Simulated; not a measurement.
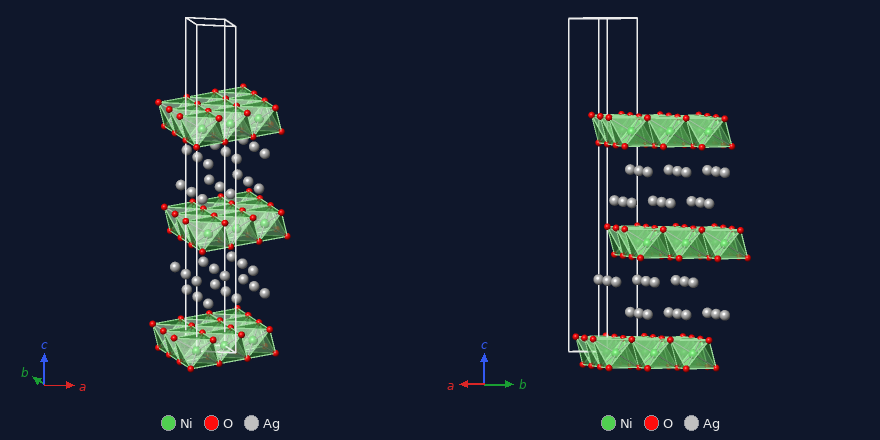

Polyhedra are drawn about Ni (bonds: Ni–O below 2.2 Å); other atoms are plain spheres. Two views of the same piece.

System NiAg₂O₂ (space group R-3m, No. 166); source of the atomic positions: a calculation's input that goes back to an entry of the Crystallography Open Database (an earlier step may have relaxed or displaced it).

Sharing among the drawn polyhedra:

| site | polyhedron | corner-sharing neighbours | edge-sharing | face-sharing | bond (Å) |
| --- | --- | --- | --- | --- | --- |
| Ni | NiO6 octahedron | 0 | 6 | 0 | 1.97 |

They form layers of edge-sharing octahedra parallel to (001). Their corner atoms also have Ag as close neighbours (those links are not drawn).

The r2SCAN cell relaxation behind this (5 atoms in its input) was stopped at its time limit after 23 min of wall time on one thread (processor not recorded). The program was a development build.
